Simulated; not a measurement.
## Single-point calculation of Rh

- system: Rh (I4/mmm, 1 atom in the cell)
- method: DFT r2SCAN, scalar-relativistic, plane waves, PAW, no spin polarisation

The structure derives from an entry of the Crystallography Open Database. It belongs to a series of runs on one base structure; here: strain -0.050 along x and y, +0.050 along z, atoms carried along.

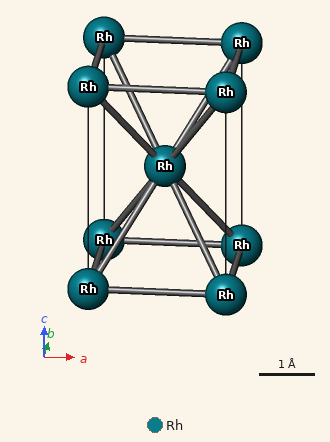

*The input geometry (ball-and-stick view of the cell 2 times as large as that of the calculation, set on its symmetry axes, seen at an oblique angle). An atom can appear more than once, as a periodic image.*

Near neighbours in the periodic cell (some may lie outside the picture): Rh has 12 Rh at 2.55 to 2.69 Å.

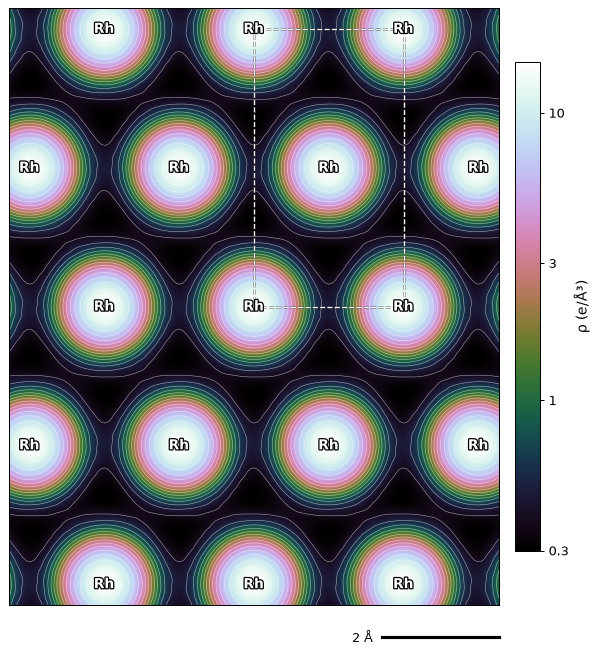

*Valence pseudo-density on the (101) plane of the conventional cell.*

Rh–Rh (2.55 Å): ρ is about 0.47 e/Å³ halfway. Rh–Rh (2.69 Å): ρ at the midpoint is about 0.36 e/Å³. Away from the nuclei the density in this plane falls to 0.3 e/Å³ at its lowest. The plotted fields are those of the smooth pseudo-waves, so they aren't physical inside the PAW spheres.

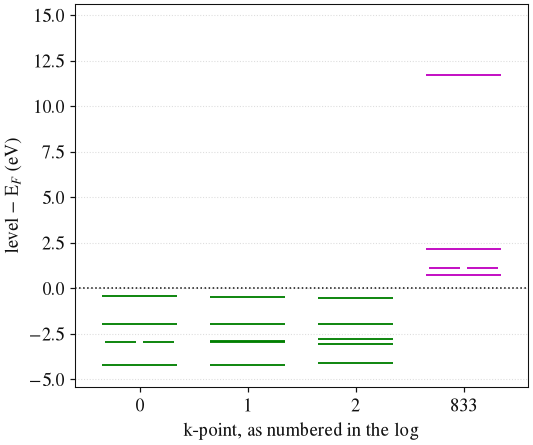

*Kohn–Sham levels near the Fermi level (dotted) at the few k-points that the log prints; levels within 0.02 eV of each other stand side by side.*

The system is metallic on the full mesh.

The input and output of the run follow.

The input
```yaml
crystal:
  lattice:
    - [0.0, 1.8064725, 1.9966275]
    - [1.8064725, 0.0, 1.9966275]
    - [1.8064725, 1.8064725, 0.0]
  atoms:
    - { symbol: Rh, position: [0.0, 0.0, 0.0] }
basis:
  ecutwfc: 500
kpoints:
  mp_grid: { grid: [22, 22, 22] }
hamiltonian:
  xc: r2scan
scf:
  occupations: { method: gaussian, width: 0.15 }
output:
  forces: true
  stress: true
  eigenvalues: true
  write_density: true
  write_potential: true
  elf: true
  volumetric_format: npy
```

Launched with:
```bash
dft run input.yaml --threads 1 --pin off --max-ram 2560MiB --backend cpu --events-out ev --progress --plain --runs-dir out
```

The program's output
```
Engine: dft, x86_64-unknown-linux-gnu
Pseudopotentials: kind: paw
Pseudopotential: Rh, paw, valence charge 17, recommended cutoff 500 eV (meta_gga), Rh.paw
Functional definition: r2SCAN
  parameter k0 = 0.174
  parameter k1 = 0.065
  parameter a1 = 4.9479
  exchange = r2scan_x(k0 = k0, k1 = k1, a1 = a1)
  correlation = r2scan_c
Crystal: 1 atoms, lattice volume = 13.031 Å³
Basis set: ecut = 500 eV, 339 PW (Γ), exchange–correlation on 80×80×80 points (64 copies of the dense FFT grid, shifted against one another)
Bands: 13, of which v1, the nominal top of the filled ones, is band 9 counted from 1 (8 counted from 0)
Symmetry: 16 space group operations
Space group: I4/mmm (ITA 139), of the structure as read, at distance tolerance 2.4e-5 Å
k-points: 834 of 10648
Non-local potential: Rh, projectors of the file, l = 0: 3, l = 1: 2, l = 2: 2, l = 3: 1
PAW form: soft (Blöchl's): semilocal exchange-correlation on the pseudo side does not see the compensation charge
PAW frozen core: Rh, regenerated for the run's functional (the file was generated under x = pbe(κ = 0.804, μ = 0.2195149727645171), c = pbe(β = 0.06672455060314922))
PAW one-centre angular grid: Rh, 590 points (default); XC on 160 Gauss nodes
Initial density: superposition of atomic densities (neutral atoms: chi_scale 0, normalization atom), corrected by the library's trained network
Initial wavefunctions: pseudopotential atomic-orbital guess
Functional: x = r2scan, c = r2scan; τ floored in thin density (d = 2e-4 eV/Å³)
SCF iter   1: F=—  HF=-6415.152993 eV  |F-HF|=—  |Δ(HF+E_count)|=         —  Δρ=1.14e-2  dr2=4.09e-3  dr2_τ=1.18e-2  ethr=1.77e-3  ⟨swp⟩=5.0  Hψ=61217  notcnv=0
preconditioner: auto → none  [metal: Δε(μ)=0.002 eV  Ē_g=15.273 eV  σ=0.150 eV  W_gap=0.01  n_scr=0 (ndim 8)  ℏωp=30.9 eV  f_vac=0.000  D(μ)=1.19/eV (n_scr^D=14)]
SCF iter   2: F=—  HF=-6415.165644 eV  |F-HF|=—  |Δ(HF+E_count)|=   1.27e-2  Δρ=6.13e-3  dr2=1.42e-3  dr2_τ=1.72e-4  ethr=2.40e-5  ⟨swp⟩=2.1  Hψ=21976  notcnv=0
SCF iter   3: F=—  HF=-6415.166064 eV  |F-HF|=—  |Δ(HF+E_count)|=   4.20e-4  Δρ=2.12e-3  dr2=5.35e-4  dr2_τ=4.96e-5  ethr=8.32e-6  ⟨swp⟩=2.2  Hψ=15337  notcnv=0
SCF iter   4: F=—  HF=-6415.165917 eV  |F-HF|=—  |Δ(HF+E_count)|=   1.48e-4  Δρ=3.68e-4  dr2=1.03e-5  dr2_τ=3.56e-6  ethr=3.15e-6  ⟨swp⟩=2.4  Hψ=15599  notcnv=0
SCF iter   5: F=—  HF=-6415.165919 eV  |F-HF|=—  |Δ(HF+E_count)|=   2.77e-6  Δρ=8.50e-5  dr2=1.73e-7  dr2_τ=4.92e-8  ethr=6.07e-8  ⟨swp⟩=2.1  Hψ=14466  notcnv=0
SCF iter   6: F=-6415.165920 eV  HF=-6415.165920 eV  |F-HF|=2.71e-9  |Δ(HF+E_count)|=   4.71e-7  Δρ=5.46e-6  dr2=1.36e-9  dr2_τ=1.37e-9  ethr=5.88e-10  ⟨swp⟩=9.6  Hψ=73833  notcnv=0
SCF 1 converged in 6 iterations: F = -6415.165920 eV  dr2 = 1.36e-9
  greatest PAW one-centre occupation: 1.000 electrons in one spin orbital (limit 2), on the Rh atom at site 0 (counted from 0), in its partial waves of l = 1
SCF converged after 6 iterations
Free energy (F): -6415.165920 eV
Harris-Foulkes:  -6415.165920 eV  (|F-HF|=2.71e-9)
Internal energy: -6415.152550 eV  (E = F + TS)
E sigma→0 (E₀):  -6415.159235 eV
Entropy (-TS):   -0.013370 eV (-13.370 meV/atom)
Fermi energy:    23.772110 eV
--- Per-component energies (eV) ---
  E_band       = -78.966278
  E_kinetic    = 575.414790
  E_local      = -1500.212322  (includes V_loc(G=0)·N_el)
  E_nonlocal   = 355.620606
  E_hartree    = 529.605528
  E_xc         = -217.604751
  E_vxc        = -315.305391  (∫ρ·V_xc dr)
  E_paw        = -3604.417188  (= ΣΔE_a)
  E_vpaw       = -275.002820  (= ΣTr[D̂ρ^β])
  E_aug_tail   = 0.000585  (compensation charges beyond the density's cutoff)
  E_vtau       = 21.306883  (kinetic-family band-sum trace: ∫τ·v_τ [+ j·A + Jᵃ·Aᵃ] dr)
  E_ewald      = -2553.189840
  E_core_change = -0.369959  (= ΣΔE_core)
  E_smearing   = -0.013370  (= −TS)
  E_closure    = -0.000000  (closes the sum)
  Σ components = -6415.165920   (vs F -6415.165920, Δ=0.00e0)
--- Forces (eV/Å), atoms counted from 1 ---
  atom   1  Rh     0.00000000     0.00000000     0.00000000
  max |Σ_I F_I| component: 0.00e0 eV/Å
--- Stress (GPa, compression-positive) ---
       28.518204       0.000000       0.000000
        0.000000      28.518204      -0.000000
        0.000000      -0.000000      -1.547727
  P = ⅓ Tr σ = 18.4962 GPa (184.962 kbar)
--- Band table (eV; the first three rows and the last of 834) ---
  k-point 0: bands = ["-57.5175", "-24.1158", "-24.0462", "-24.0462", "15.2431", "19.5502", "20.8340", "20.8340", "21.8073", "23.3450", "40.3821", "44.0796", "47.2617"]
  k-point 1: bands = ["-57.5143", "-24.1236", "-24.0623", "-24.0474", "15.3355", "19.5751", "20.7999", "20.8699", "21.8019", "23.3103", "40.5175", "44.0942", "46.8671"]
  k-point 2: bands = ["-57.5050", "-24.1580", "-24.0975", "-24.0511", "15.6040", "19.6380", "20.7065", "20.9715", "21.8059", "23.2159", "40.8949", "43.9330", "46.2732"]
  k-point 833: bands = ["-57.3552", "-24.9341", "-24.2867", "-24.2867", "16.7763", "17.1465", "24.4826", "24.8565", "24.8565", "25.9259", "35.4932", "39.4062", "39.4062"]
```

Summary

```csv
quantity,value
outcome,converged
space group (tolerance 0.01 Å),I4/mmm (139)
electrons treated,17
free energy,−6415.1659 eV
Fermi energy,23.772 eV
gap on the k-point mesh,none (metallic)
pressure,18.50 GPa
largest force (length of the vector),under 0.001 eV/Å
hardware,"1 thread of Intel Xeon @ 2.70GHz, 189 GiB of memory available, shared host"
wall time,20 s
peak memory,0.47 GiB
```
